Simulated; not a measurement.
## Single-point calculation of AlNi

AlNi (Pm-3m, 4 atoms in the cell), computed with DFT PBE, scalar-relativistic, plane waves, PAW, no spin polarisation.

The structure derives from an entry of the Crystallography Open Database. It belongs to a series of runs on one base structure; here: the relaxed cell repeated 2 times. Figures and captions count atoms from 1; the log counts them from 0 in places.

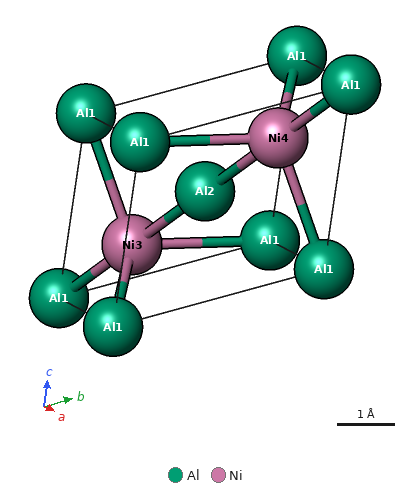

Figure 1. The structure as given in the input (ball-and-stick view of the cell of the calculation, seen slightly off an axis; atoms are numbered from 1 in the order of the input). Near neighbours in the crystal (not all of them lie inside the picture): Al has 8 Ni at 2.51 Å; Ni has 8 Al at 2.51 Å.

## Summary

| quantity | value |
| --- | --- |
| outcome | converged |
| space group (tolerance 0.01 Å) | Pm-3m (221) |
| electrons treated | 42 |
| free energy | −12757.0706 eV |
| Fermi energy | 13.770 eV |
| gap on the k-point mesh | none (metallic) |
| pressure | 0.01 GPa |
| largest force (length of the vector) | under 0.001 eV/Å |
| hardware | 2 threads of Arm Neoverse V2, 24 GiB of memory available, shared host |
| wall time | 5.6 s (CPU time 11 s) |
| peak memory | 0.46 GiB |

## Notes

The run has no spin polarisation, so a magnetic state may lie lower.

## Input
```yaml
crystal:
  lattice:
    - [-2.893083528, 0.0, -2.893083528]
    - [0.0, -2.893083528, -2.893083528]
    - [-2.893083528, -2.893083528, 0.0]
  atoms:
    - { symbol: Al, position: [0.0, 0.0, 0.0] }
    - { symbol: Al, position: [0.5, 0.5, 0.5] }
    - { symbol: Ni, position: [0.25, 0.25, 0.25] }
    - { symbol: Ni, position: [0.75, 0.75, 0.75] }
basis:
  ecutwfc: 420
kpoints:
  mp_grid: { grid: [18, 18, 18] }
hamiltonian:
  xc: pbe
scf:
  occupations: { method: gaussian, width: 0.15 }
output:
  forces: true
  stress: true
  eigenvalues: true
  write_density: true
  write_potential: true
  elf: true
  volumetric_format: npy
```

Command:
```bash
dft run input.yaml --threads 2 --pin off --max-ram 5120MiB --backend cpu --events-out ev --progress --plain --runs-dir out
```

## Output
```
Engine: dft, aarch64-unknown-linux-gnu
Pseudopotentials: kind: paw
Pseudopotential: Al, paw, valence charge 3, recommended cutoff 420 eV (normal), Al.paw
Pseudopotential: Ni, paw, valence charge 18, recommended cutoff 420 eV (normal), Ni.paw
Functional definition: PBE
  parameter kappa = 0.804
  parameter beta = 0.06672455060314922
  exchange = pbe_x(kappa = kappa, mu = beta*pi^2/3)
  correlation = pbe_c(beta = beta)
Crystal: 4 atoms, lattice volume = 48.430 Å³
Basis set: ecut = 420 eV, 941 PW (Γ), exchange–correlation on 60×60×60 points (8 copies of the dense FFT grid, shifted against one another)
Bands: 26, of which v1, the nominal top of the filled ones, is band 21 counted from 1 (20 counted from 0)
Symmetry: 96 space group operations
Space group: Pm-3m (ITA 221), of the structure as read, at distance tolerance 3.6e-5 Å
k-points: 195 of 5832
Non-local potential: Al, projectors of the file, l = 0: 2, l = 1: 2, l = 2: 1
Non-local potential: Ni, projectors of the file, l = 0: 3, l = 1: 2, l = 2: 3, l = 3: 1
PAW form: soft (Blöchl's): semilocal exchange-correlation on the pseudo side does not see the compensation charge
PAW one-centre angular grid: Al, 110 points (default); XC on 64 Gauss nodes
PAW one-centre angular grid: Ni, 590 points (default); XC on 64 Gauss nodes
Initial density: superposition of atomic densities (neutral atoms: chi_scale 0, normalization atom), corrected by the library's trained network
Initial wavefunctions: pseudopotential atomic-orbital guess
Functional: x = pbe(κ = 0.804, μ = 0.2195149727645171), c = pbe(β = 0.06672455060314922)
SCF iter   1: F=—  HF=-12757.070801 eV  |F-HF|=—  |Δ(HF+E_count)|=         —  Δρ=1.49e-3  dr2=5.59e-4  ethr=1.77e-3  ⟨swp⟩=5.2  Hψ=21601  notcnv=0
preconditioner: auto → Kerker (q_TF=auto, 2.664 Å⁻¹)  [metal: Δε(μ)=0.014 eV  Ē_g=7.008 eV  σ=0.150 eV  W_gap=0.05  n_scr=14 (ndim 8)  ℏωp=27.2 eV  f_vac=0.000  D(μ)=1.64/eV (n_scr^D=14)]
SCF iter   2: F=—  HF=-12757.070615 eV  |F-HF|=—  |Δ(HF+E_count)|=   1.86e-4  Δρ=7.63e-4  dr2=1.67e-4  ethr=1.33e-6  ⟨swp⟩=2.1  Hψ=9497  notcnv=0
SCF iter   3: F=—  HF=-12757.070663 eV  |F-HF|=—  |Δ(HF+E_count)|=   4.81e-5  Δρ=1.34e-4  dr2=4.82e-6  ethr=3.97e-7  ⟨swp⟩=2.2  Hψ=7144  notcnv=0
SCF iter   4: F=—  HF=-12757.070635 eV  |F-HF|=—  |Δ(HF+E_count)|=   2.82e-5  Δρ=5.47e-5  dr2=1.76e-6  ethr=1.15e-8  ⟨swp⟩=2.1  Hψ=8318  notcnv=0
SCF iter   5: F=—  HF=-12757.070635 eV  |F-HF|=—  |Δ(HF+E_count)|=   3.98e-7  Δρ=3.34e-5  dr2=3.09e-7  ethr=4.18e-9  ⟨swp⟩=2.2  Hψ=6791  notcnv=0
SCF iter   6: F=-12757.070635 eV  HF=-12757.070635 eV  |F-HF|=6.41e-8  |Δ(HF+E_count)|=   6.53e-8  Δρ=1.84e-5  dr2=8.33e-8  ethr=2.38e-10  ⟨swp⟩=8.2  Hψ=29609  notcnv=0
SCF 1 converged in 6 iterations: F = -12757.070635 eV  dr2 = 8.33e-8
  greatest PAW one-centre occupation: 1.001 electrons in one spin orbital (limit 2), on the Ni atom at site 3 (counted from 0), in its partial waves of l = 1
```

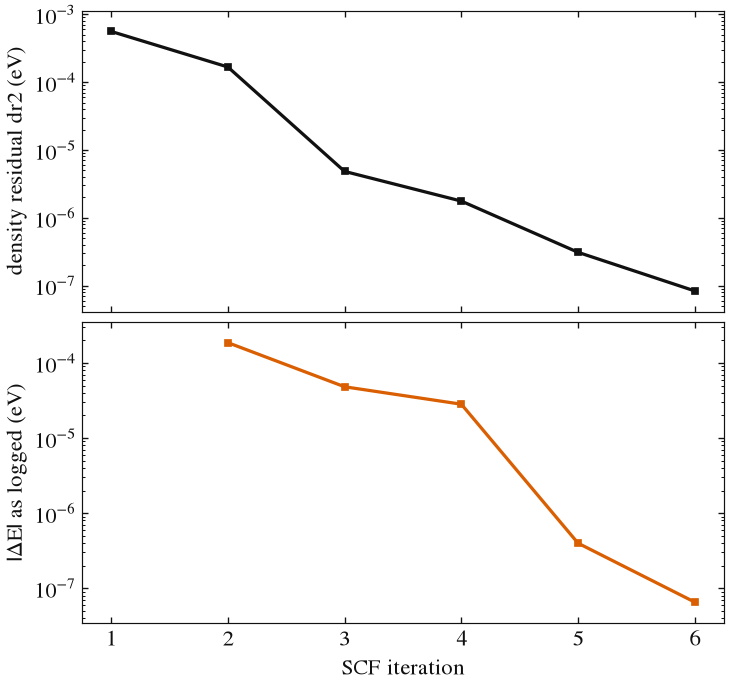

Figure 2. Convergence of the self-consistent field: density residual dr2 and size of the energy change against the SCF iteration. The residual falls at every step.

```
SCF converged after 6 iterations
Free energy (F): -12757.070635 eV
Harris-Foulkes:  -12757.070635 eV  (|F-HF|=6.41e-8)
Internal energy: -12757.052208 eV  (E = F + TS)
E sigma→0 (E₀):  -12757.061422 eV
Entropy (-TS):   -0.018426 eV (-4.607 meV/atom)
Fermi energy:    13.770409 eV
--- Per-component energies (eV) ---
  E_band       = -679.922304
  E_kinetic    = 621.151773
  E_local      = -8928.570454  (includes V_loc(G=0)·N_el)
  E_nonlocal   = 1295.529746
  E_hartree    = 3841.480459
  E_xc         = -252.143493
  E_vxc        = -280.712266  (∫ρ·V_xc dr)
  E_paw        = -4200.804280  (= ΣΔE_a)
  E_vpaw       = -1070.257477  (= ΣTr[D̂ρ^β])
  E_aug_tail   = 0.000973  (compensation charges beyond the density's cutoff)
  E_ewald      = -5133.696932
  E_smearing   = -0.018426  (= −TS)
  E_closure    = 0.000000  (closes the sum)
  Σ components = -12757.070635   (vs F -12757.070635, Δ=0.00e0)
--- Forces (eV/Å), atoms counted from 1 ---
  atom   1  Al     0.00000000    -0.00000000     0.00000000
  atom   2  Al     0.00000000    -0.00000000     0.00000000
  atom   3  Ni     0.00000000     0.00000000    -0.00000000
  atom   4  Ni     0.00000000     0.00000000     0.00000000
  max |Σ_I F_I| component: 1.39e-28 eV/Å
--- Stress (GPa, compression-positive) ---
        0.008180      -0.000000      -0.000000
       -0.000000       0.008180      -0.000000
       -0.000000       0.000000       0.008180
  P = ⅓ Tr σ = 0.0082 GPa (0.082 kbar)
--- Band table (eV; the first three rows and the last of 195) ---
  k-point 0: bands = ["-89.5102", "-89.5063", "-49.9298", "-49.9298", "-49.9298", "-49.9121", "-49.9121", "-49.9121", "2.6995", "9.7280", "9.7280", "9.7280", "10.5966", "10.5966", "12.2661", "12.2661", "12.2661", "12.8176", "12.8176", "15.7435", "15.7435", "15.7435", "17.3450", "18.1746", "18.1746", "18.1746"]
  k-point 1: bands = ["-89.5102", "-89.5063", "-49.9297", "-49.9297", "-49.9297", "-49.9122", "-49.9122", "-49.9122", "2.7418", "9.6863", "9.7452", "9.7452", "10.6004", "10.6004", "12.2508", "12.2558", "12.2558", "12.7813", "12.7813", "15.3353", "15.7324", "15.7324", "17.2641", "18.2776", "18.2776", "18.6546"]
  k-point 2: bands = ["-89.5101", "-89.5064", "-49.9293", "-49.9293", "-49.9293", "-49.9127", "-49.9126", "-49.9126", "2.8684", "9.5583", "9.7964", "9.7964", "10.6116", "10.6116", "12.2054", "12.2248", "12.2248", "12.6794", "12.6794", "14.4977", "15.7073", "15.7073", "17.2704", "18.5576", "18.5576", "18.5722"]
  k-point 194: bands = ["-89.5083", "-89.5081", "-49.9329", "-49.9325", "-49.9229", "-49.9192", "-49.9098", "-49.9095", "7.4150", "7.6826", "7.9061", "8.3740", "11.2210", "11.2539", "11.2716", "11.3582", "11.6377", "11.6675", "11.9777", "12.0839", "13.0855", "13.1161", "17.9444", "18.0517", "18.9427", "19.2018"]
```

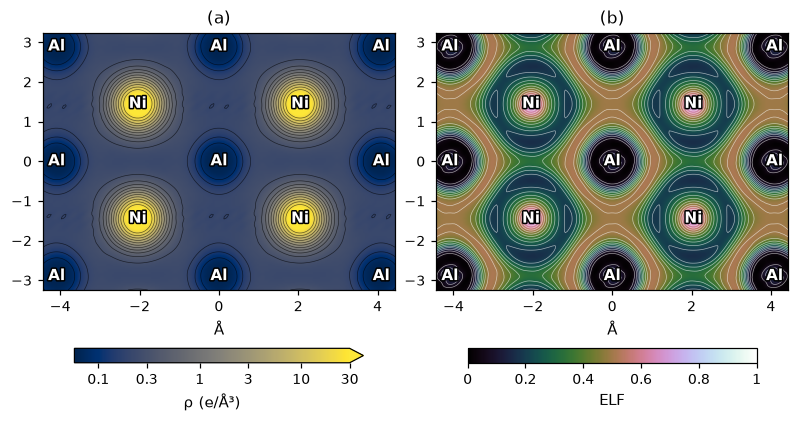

Figure 3. (a) valence electron density; (b) ELF on the (11̄0) plane of the calculation cell. Atoms in the plane: Al and Ni. Al–Ni (2.51 Å): ρ at the midpoint is about 0.3 e/Å³; the ELF is about 0.40 at the midpoint, as expected for metallic bonding. Away from the nuclei the density in this plane falls to 0.2 e/Å³ at its lowest. The strong features right at Ni lie inside the PAW spheres (semicore, d or f shells) and say nothing about bonding. The fields are those of the smooth PAW valence density.

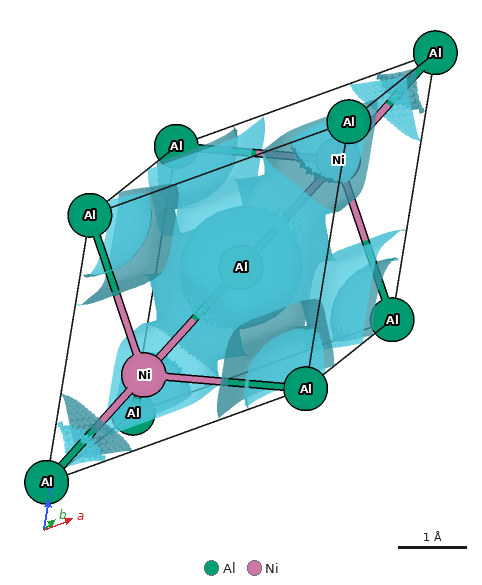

Figure 4. Isosurface of the electron localisation function at 0.45 (cyan), seen slightly off an axis. Core shells and regions of very low density are left out. Sticks mark near contacts. The outline is the calculation cell. Profiles from the grid: Al–Ni (2.51 Å): the ELF is about 0.40 at the midpoint, as expected for nearly free electrons, as in a simple metal.
